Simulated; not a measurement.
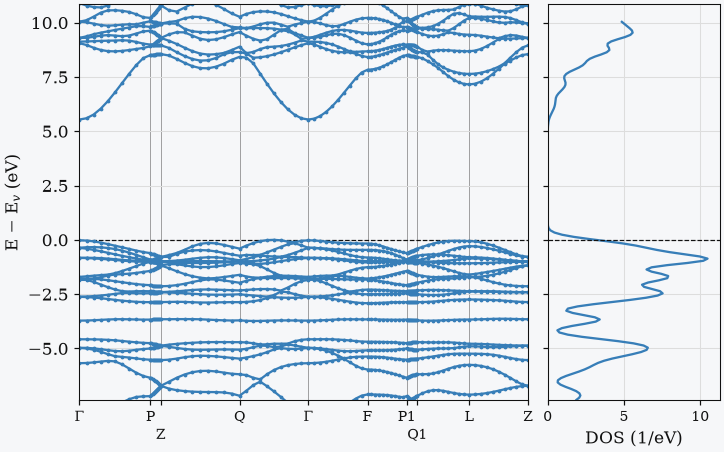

Band structure and density of states. Energies are counted from the top of the valence band. The path runs straight from each named point to the next. The DOS curve is built from the levels of the k mesh with Gaussians 0.55 eV wide, which also blur the band edges; ripples of that width can come from the mesh.

Calculation on SiO₂, space group R32, 9 atoms in the primitive cell; a = 7.951 Å, c = 7.850 Å (hexagonal axes).

Method: LDA, built-in PAW, no spin polarisation, no spin-orbit coupling, 5×5×5 k mesh, 420 eV cutoff, Fermi-Dirac smearing of 0.05 eV.

Metal, semiconductor or insulator, and what is the gap?

Answer. The material is gapped. The gap along this path is 5.54 eV, from the valence-band top between Q and Γ to the conduction-band bottom at Γ; the smallest direct gap, at Γ, is only slightly larger at 5.56 eV. At Γ the top valence band lies only 0.02 eV lower.

Where is the tallest peak of the filled states in the window?

Answer. Within the window shown, the tallest peak of the filled states lies 0.9 eV under the valence-band top, at about 10 states per eV and cell.

The PAW data sets were made with another functional. LDA, GGA and most meta-GGA functionals understate gaps. The usual form of SiO2 is α-quartz. In reduced coordinates of the cell that was run, P is (0.442, −0.558, 0.442), Z is (0.5, −0.5, 0.5), Q is (0.383, 0.383, 0.383), F is (0.5, −0.5, 0), P1 is (0.558, −0.442, −0.442), Q1 is (0.617, −0.383, −0.383) and L is (0.5, 0, 0).

Time and hardware: the LDA band structure behind this (9 atoms in its input) needed 34 s on 4 threads of Arm Neoverse N1. The command was `dft run input.yaml --threads 4 --pin off --max-ram 11264MiB --backend cpu --events-out ev --progress --plain --runs-dir out`. The host was shared, and the program was a development build.
